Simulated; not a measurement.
# MnH2O2 (P3m1): equation of state, part 2 of 2

The steps go on from the part before.

**8. Single point, PBE, collinear spin, ferromagnetic start, 10.67 Å³/atom (volume scaled by 1.06)**

Input file input.yaml:

```yaml
crystal:
  lattice:
    - [3.6775017185, 0.0, 0.0]
    - [-1.8387508593, 3.1848099108, 0.0]
    - [0.0, 0.0, 4.5551580098]
  atoms:
    - { symbol: Mn, position: [0.3333333333, 0.6666666667, 0.977243], spin: 4.0 }
    - { symbol: O, position: [0.6666666667, 0.3333333333, 0.206939] }
    - { symbol: O, position: [0.0, 0.0, 0.795794] }
    - { symbol: H, position: [0.6666666667, 0.3333333333, 0.425462] }
    - { symbol: H, position: [0.0, 0.0, 0.017037] }
hamiltonian:
  xc: pbe
  pseudopotentials: { kind: paw }
magnetization:
  spin_polarized: true
kpoints:
  mp_grid: { grid: [9, 9, 6] }
scf:
  occupations: { method: fermi_dirac, width: 0.05 }
output:
  forces: true
  stress: true
  eigenvalues: true
```

Potentials or basis: built-in PAW.

Run with:

```bash
dft run input.yaml --threads 2 --pin off --max-ram 5120MiB --backend cpu --events-out ev --progress --plain --runs-dir out
```

What it wrote:

```text
Warning: RAYON_NUM_THREADS=2 ignored (pool sized by the plan → 2); use --threads N
Engine: dft, x86_64-unknown-linux-gnu
Pseudopotentials: kind: paw
Pseudopotential: Mn, paw, valence charge 15, recommended cutoff 420 eV (normal), Mn.paw
Pseudopotential: O, paw, valence charge 6, recommended cutoff 420 eV (normal), O.paw
Pseudopotential: H, paw, valence charge 1, recommended cutoff 420 eV (normal), H.paw
Functional definition: PBE
  parameter kappa = 0.804
  parameter beta = 0.06672455060314922
  exchange = pbe_x(kappa = kappa, mu = beta*pi^2/3)
  correlation = pbe_c(beta = beta)
Crystal: 5 atoms, lattice volume = 53.351 Å³
Basis set: ecut = 420 eV, 1035 PW (Γ), exchange–correlation on 50×50×64 points (8 copies of the dense FFT grid, shifted against one another)
Bands: 22, of which v1, the nominal top of the filled ones, is band 15 counted from 1 (14 counted from 0)
Symmetry: 6 space group operations
Space group: P3m1 (ITA 156), of the structure as read, at distance tolerance 3.8e-5 Å
Magnetic group: BNS 156.49 (UNI 1279), of the structure as read, at distance tolerance 3.8e-5 Å
k-points: 62 of 486 (time reversal used)
Non-local potential: Mn, projectors of the file, l = 0: 3, l = 1: 2, l = 2: 3, l = 3: 1
Non-local potential: O, projectors of the file, l = 0: 2, l = 1: 2, l = 2: 1
Non-local potential: H, projectors of the file, l = 0: 2, l = 1: 1
PAW form: soft (Blöchl's): semilocal exchange-correlation on the pseudo side does not see the compensation charge
PAW one-centre angular grid: Mn, 590 points (default); XC on 64 Gauss nodes
PAW one-centre angular grid: O, 110 points (default); XC on 64 Gauss nodes
PAW one-centre angular grid: H, 110 points (default); XC on 64 Gauss nodes
Initial density: superposition of atomic densities (chi_scale 0.1, normalization cell, long waves kept (reshape's long-wave potential 0.08 eV rms))
Starting moments: Σ|m| = 4 μB on 1 of 5 sites
Initial wavefunctions: pseudopotential atomic-orbital guess
Functional: x = pbe(κ = 0.804, μ = 0.2195149727645171), c = pbe(β = 0.06672455060314922)
SCF iter   1: F=—  HF=-5067.966270 eV  |F-HF|=—  |Δ(HF+E_count)|=         —  Δρ=1.35e-1 (↑1.35e-1 ↓7.16e-2)  dr2=2.06e1  dr2_m=7.63e-1  M=4.548 μB ∫|m|=4.548 μB  β_m=0.30  ethr=3.10e-3  ⟨swp⟩=5.7  Hψ=11956  notcnv=0
Mixer restart at iter 1: flushing history
preconditioner: auto → Kerker (q_TF=auto, 2.465 Å⁻¹)  [metal: Δε(μ)=0.006 eV  Ē_g=12.078 eV  σ=0.050 eV  W_gap=0.03  n_scr=20 (ndim 8)  ℏωp=23.3 eV  f_vac=0.032  D(μ)=5.52/eV (n_scr^D=72)]
spin=Collinear: Kerker preconditioning applied to the charge; magnetization (m = ρ↑ − ρ↓) channel mixes plain (no charge-response kernel on spin).
SCF iter   2: F=—  HF=-5066.104076 eV  |F-HF|=—  |Δ(HF+E_count)|=    1.86e0  Δρ=7.79e-2 (↑7.79e-2 ↓2.37e-2)  dr2=3.89e0  dr2_m=9.02e-1  M=5.000 μB ∫|m|=5.000 μB  β_m=0.39  ethr=3.10e-3  ⟨swp⟩=3.0  Hψ=6817  notcnv=0  defer=159
preconditioner: auto → Resta (q_TF=auto, 2.465 Å⁻¹)  ε∞=4.4  [insulator: Δε(μ)=1.135 eV  Ē_g=12.562 eV  σ=0.050 eV  W_gap=1.00  n_scr=20 (ndim 8)  ℏωp=23.3 eV  f_vac=0.023  D(μ)=0.00/eV (n_scr^D=0)  ε∞_Penn≈4.4]
spin=Collinear: Resta preconditioning applied to the charge; magnetization (m = ρ↑ − ρ↓) channel mixes plain (no charge-response kernel on spin).
SCF iter   3: F=—  HF=-5065.214410 eV  |F-HF|=—  |Δ(HF+E_count)|=   8.90e-1  Δρ=3.12e-2 (↑3.12e-2 ↓1.66e-2)  dr2=1.09e0  dr2_m=1.44e-1  M=5.000 μB ∫|m|=5.001 μB  β_m=0.50  ethr=3.10e-3  ⟨swp⟩=2.5  Hψ=5778  notcnv=0  defer=171
SCF iter   4: F=—  HF=-5064.895627 eV  |F-HF|=—  |Δ(HF+E_count)|=   3.19e-1  Δρ=7.38e-3 (↑7.38e-3 ↓7.03e-3)  dr2=1.42e-1  dr2_m=1.78e-3  M=5.000 μB ∫|m|=5.003 μB  β_m=0.62  ethr=3.10e-3  ⟨swp⟩=2.8  Hψ=4749  notcnv=0  defer=168
SCF iter   5: F=—  HF=-5064.896631 eV  |F-HF|=—  |Δ(HF+E_count)|=         —  Δρ=5.00e-3 (↑5.00e-3 ↓3.87e-3)  dr2=2.94e-2  dr2_m=1.30e-3  M=5.000 μB ∫|m|=5.003 μB  β_m=0.62  ethr=4.89e-4  ⟨swp⟩=2.3  Hψ=4771  notcnv=0  defer=226
Mixer restart at iter 5: flushing history
SCF iter   6: F=—  HF=-5064.905334 eV  |F-HF|=—  |Δ(HF+E_count)|=   8.70e-3  Δρ=1.76e-3 (↑1.70e-3 ↓1.76e-3)  dr2=7.27e-3  dr2_m=3.47e-4  M=5.000 μB ∫|m|=5.003 μB  β_m=0.78  ethr=1.02e-4  ⟨swp⟩=2.7  Hψ=4950  notcnv=0  defer=226
SCF iter   7: F=—  HF=-5064.910524 eV  |F-HF|=—  |Δ(HF+E_count)|=   5.19e-3  Δρ=1.50e-3 (↑1.50e-3 ↓9.47e-4)  dr2=2.30e-3  dr2_m=1.07e-4  M=5.000 μB ∫|m|=5.003 μB  β_m=0.75  ethr=2.51e-5  ⟨swp⟩=2.4  Hψ=4608  notcnv=0  defer=226
SCF iter   8: F=—  HF=-5064.911320 eV  |F-HF|=—  |Δ(HF+E_count)|=   7.96e-4  Δρ=4.11e-4 (↑4.11e-4 ↓2.33e-4)  dr2=1.87e-4  dr2_m=7.41e-6  M=5.000 μB ∫|m|=5.003 μB  β_m=0.85  ethr=7.92e-6  ⟨swp⟩=2.0  Hψ=5102  notcnv=0  defer=226
SCF iter   9: F=—  HF=-5064.911495 eV  |F-HF|=—  |Δ(HF+E_count)|=   1.75e-4  Δρ=1.27e-4 (↑1.21e-4 ↓1.27e-4)  dr2=3.32e-5  dr2_m=4.12e-7  M=5.000 μB ∫|m|=5.003 μB  β_m=0.86  ethr=6.45e-7  ⟨swp⟩=2.0  Hψ=3792  notcnv=0  defer=226
SCF iter  10: F=—  HF=-5064.911504 eV  |F-HF|=—  |Δ(HF+E_count)|=   9.17e-6  Δρ=6.69e-5 (↑6.69e-5 ↓2.61e-5)  dr2=2.41e-6  dr2_m=3.14e-7  M=5.000 μB ∫|m|=5.003 μB  β_m=0.93  ethr=1.15e-7  ⟨swp⟩=2.0  Hψ=4042  notcnv=0  defer=226
SCF iter  11: F=—  HF=-5064.911506 eV  |F-HF|=—  |Δ(HF+E_count)|=   1.73e-6  Δρ=8.19e-6 (↑8.19e-6 ↓6.92e-6)  dr2=1.66e-7  dr2_m=1.31e-9  M=5.000 μB ∫|m|=5.003 μB  β_m=0.97  ethr=8.30e-9  ⟨swp⟩=2.4  Hψ=4229  notcnv=0  defer=226
SCF iter  12: F=-5064.911506 eV  HF=-5064.911506 eV  |F-HF|=2.31e-9  |Δ(HF+E_count)|=   3.17e-7  Δρ=3.79e-6 (↑3.54e-6 ↓3.79e-6)  dr2=2.38e-8  dr2_m=5.57e-11  M=5.000 μB ∫|m|=5.003 μB  ethr=3.45e-10  ⟨swp⟩=8.1  Hψ=13476  notcnv=0
SCF 1 converged in 12 iterations: F = -5064.911506 eV  dr2 = 2.38e-8
SCF converged after 12 iterations
Magnetization: 5.0000 μB (17.0000 up, 12.0000 down)
Absolute magnetization: 5.0028 μB (∫|ρ↑−ρ↓|, with the PAW one-centre terms)
Spin contamination: 0.0060 ħ² per cell (⟨S²⟩ above its minimum at these occupations)
Per-site moments (μB) at R_I (Å): [(4.14329533882771, 0.8790087899599927), (0.03867805753685725, 0.41060530243240434), (0.048978793531727544, 0.4157161897193999), (0.002271388795290607, 0.41060530243240434), (0.0002841815666131398, 0.4157161897193999)]
Free energy (F): -5064.911506 eV
Harris-Foulkes:  -5064.911506 eV  (|F-HF|=2.31e-9)
Internal energy: -5064.911503 eV  (E = F + TS)
E sigma→0 (E₀):  -5064.911505 eV
Entropy (-TS):   -0.000003 eV (-0.001 meV/atom)
Fermi energy:    5.350548 eV
--- Per-component energies (eV) ---
  E_band       = -441.830371
  E_kinetic    = 672.284797
  E_local      = -3702.141636  (includes V_loc(G=0)·N_el)
  E_nonlocal   = 354.525383
  E_hartree    = 1483.937433
  E_xc         = -273.972147
  E_vxc        = -349.824499  (∫ρ·V_xc dr)
  E_paw        = -1625.832111  (= ΣΔE_a)
  E_vpaw       = -384.554415  (= ΣTr[D̂ρ^β])
  E_aug_tail   = 0.002408  (compensation charges beyond the density's cutoff)
  E_ewald      = -1973.715629
  E_smearing   = -0.000003  (= −TS)
  E_closure    = 0.000000  (closes the sum)
  Σ components = -5064.911506   (vs F -5064.911506, Δ=0.00e0)
--- Forces (eV/Å), atoms counted from 1 ---
  atom   1  Mn     0.00000000    -0.00000000    -0.02786652
  atom   2  O      0.00000000     0.00000000     0.51049641
  atom   3  O      0.00000000     0.00000000     1.13062532
  atom   4  H     -0.00000000    -0.00000000    -0.95467267
  atom   5  H     -0.00000000    -0.00000000    -0.65858637
  max |Σ_I F_I| component: 3.84e-6 eV/Å
--- Stress (GPa, compression-positive) ---
       -5.315357       0.000000      -0.000000
        0.000000      -5.315357       0.000000
       -0.000000       0.000000      -6.624094
  P = ⅓ Tr σ = -5.7516 GPa (-57.516 kbar)
--- Band table (eV; the first three rows and the last of 124) ---
  k-point 0 ↑: bands = ["-76.3741", "-45.2046", "-45.0917", "-45.0917", "-15.1235", "-13.8906", "-2.7618", "-0.5329", "0.0142", "0.0142", "2.3409", "2.3409", "2.6405", "2.6405", "2.7571", "4.8078", "4.8078", "5.6778", "9.7700", "14.0314", "15.4190", "15.4190"]
  k-point 1 ↑: bands = ["-76.3741", "-45.2046", "-45.0917", "-45.0917", "-15.0960", "-13.9238", "-2.6711", "-0.7422", "0.0261", "0.0261", "2.3171", "2.3171", "2.6367", "2.6367", "2.7741", "4.8261", "4.8261", "6.0341", "9.7169", "13.5795", "15.4196", "15.4196"]
  k-point 2 ↑: bands = ["-76.3741", "-45.2047", "-45.0917", "-45.0917", "-15.0358", "-13.9954", "-2.4211", "-1.2072", "0.0502", "0.0502", "2.2713", "2.2713", "2.6268", "2.6268", "2.8059", "4.8626", "4.8626", "6.9371", "9.2555", "13.1308", "15.4351", "15.4351"]
  k-point 61 ↓: bands = ["-71.3853", "-40.3229", "-40.1993", "-40.1972", "-14.5018", "-13.9586", "-1.9071", "-1.8616", "0.5379", "1.5143", "1.9399", "1.9730", "7.0121", "7.0680", "7.2716", "7.7066", "7.7865", "11.8717", "12.2773", "12.4888", "12.9556", "14.6642"]
```

It took 23 s on 2 threads of Intel Xeon at 2.50GHz (Skylake/Cascade Lake), shared host; peak memory 0.47 GiB.

Results:

* Free energy: -5064.9115 eV
* Pressure: -5.8 GPa
* Largest force: 1.131 eV/Å
* Band gap on the k mesh: 0.80 eV, indirect (least direct gap 0.87 eV)
* Net moment: 5.00 μB per cell
* Absolute moment: 5.00 μB per cell
* Site moments: Mn +4.14; O +0.04, +0.05; H +0.00 μB

Caveat: odd divisions of the mesh miss points on the zone boundary, where band edges often lie, so the gap on the mesh can be too wide; the pressure holds a Pulay correction of +0.6 GPa for the finite cutoff; a cell with one magnetic atom can't hold antiferromagnetic order, which such compounds often take.

**9. Equation of state, PBE, collinear spin, ferromagnetic start**

Potentials or basis: built-in PAW.

This step only gathers the single runs of the series.

What came out:

* Equilibrium volume: 9.97 Å³/atom
* Bulk modulus at fixed shape and positions: 98 GPa
* Pressure derivative of the bulk modulus: 4.2

Energy against volume, from the lowest point:
```tsv
volume (Å³/atom)	energy (meV/atom)
9.462	8.50
9.664	2.83
9.865	0.14
10.066	0.00
10.267	2.25
10.469	6.66
10.670	12.94
```

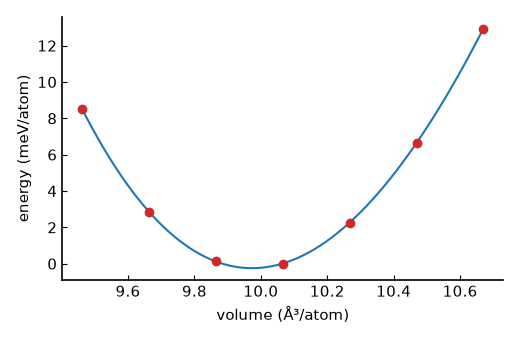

E(V) and its fit.

Caveat: the cell was scaled at fixed shape and fractional positions, which overstates the stiffness of a crystal with free parameters, most of all of layers and chains.
